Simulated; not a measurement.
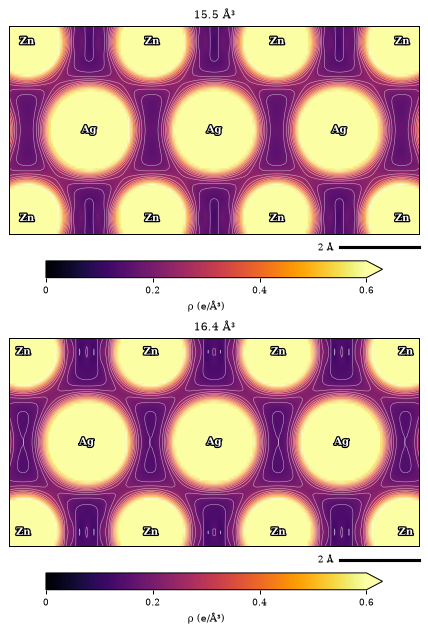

ZnAg. The valence charge density (pseudo) of cells scaled evenly to different volumes (given per atom above each panel), on the (101̄) plane of each (indices in the axes of the cell below), at one length scale and on one colour scale.

Computed without spin polarisation.

Theory: DFT r2SCAN, scalar-relativistic, plane waves, PAW.

The density is the valence pseudo-density of a PAW calculation; it isn't the true density close to the nuclei.

The largest cell:

```
Zn Ag
1.0
     3.20138    0.00000    0.00000
     0.00000    3.20138    0.00000
     0.00000    0.00000    3.20138
Zn Ag
1 1
Direct
  0.50000 0.50000 0.50000
  0.00000 0.00000 0.00000
```

| volume (Å³/atom) | Zn–Ag contact in the plane (Å) | ρ at its midpoint (e/Å³) | pressure (GPa) | 
| --- | --- | --- | --- |
| 15.48 | 2.719 | 0.245 | 0.0 | 
| 15.94 | 2.746 | ? | ? | 
| 16.41 | 2.772 | 0.223 | −5.4 | 

Estimate the missing row, and compare with the calculation.

Over the known rows ln ρ falls by 1.78 per Å of Zn–Ag distance (the line through the two), which gives 0.234 e/Å³ at 2.746 Å; the calculation gives 0.234 e/Å³. For the pressure, a straight line in volume between the neighbouring rows gives −2.7 GPa; the calculation gives −3.0, lower because pressure rises ever faster on compression.

Wall-clock times with 2 atoms in the input: r2SCAN single point (2 runs), 9.8 to 11 s each; r2SCAN cell relaxation, 36 s. They ran on one thread of Intel Xeon Platinum 8375C (Ice Lake). Each time covers all that its run computed. The hosts were shared, so the times are rough. The program was a development build.
